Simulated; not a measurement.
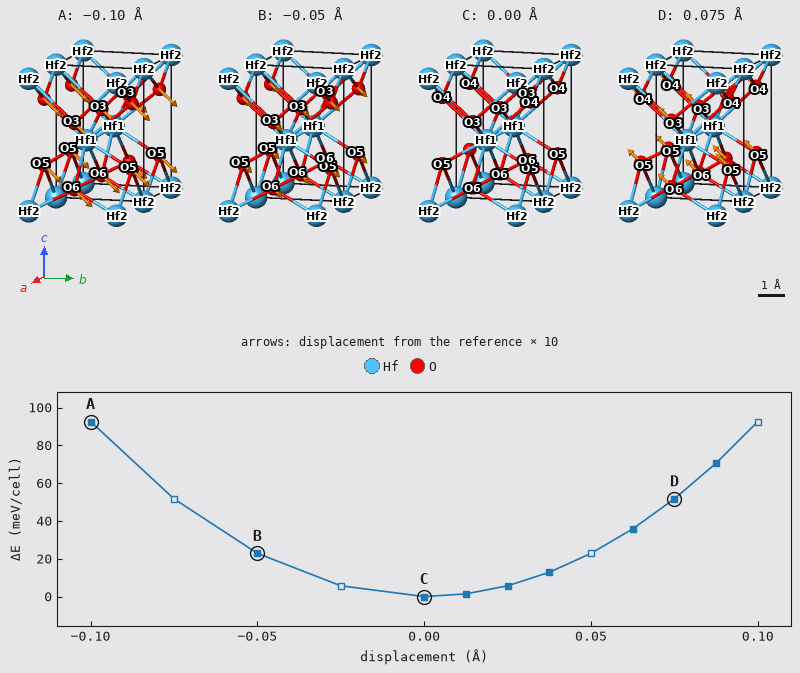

Energy scan for crystalline HfO2 (P4_2/nmc), in which the whole O sublattice is shifted rigidly, towards the nearest copy of atom 2 (Hf) at 2.420 Å, all else fixed. The lettered frames are marked on the plot. Hollow markers are points alike by symmetry, not computed again. The picture is a ball-and-stick view of the cell of the calculation, repeated 2 × 1 × 1 with one cell outlined, seen slightly off an axis. Orange arrows: displacements from the reference.

Method: DFT PBE, scalar-relativistic, plane waves, PAW. Settings: plane-wave cutoff 420 eV; k-point mesh 6 × 6 × 4; occupations gaussian; smearing width 0.05 eV; no spin polarisation. Energies (free energies at the smearing named) are counted from the relaxed crystal.

Question: Describe the profile.

Answer: The lowest computed point lies at the displacement 0.00 Å (0.0 meV/cell). The curvature at zero is about 18 eV/Å² per cell. The well is symmetric. At the highest point the shortest interatomic distance is 1.97 Å, against 2.07 Å in the reference. The distortion takes the space group from P4_2/nmc to Pm.

Cost: 8 of the runs behind this (PBE single point; inputs of 6 atoms) needed 4.3 to 13 s of wall time each (median 13 s), on one thread of Arm Neoverse V2. Launch command: `dft run input.yaml --threads 1 --pin off --max-ram 2560MiB --backend cpu --events-out ev --progress --plain --runs-dir out`. The hosts were shared, and the program was a development build.
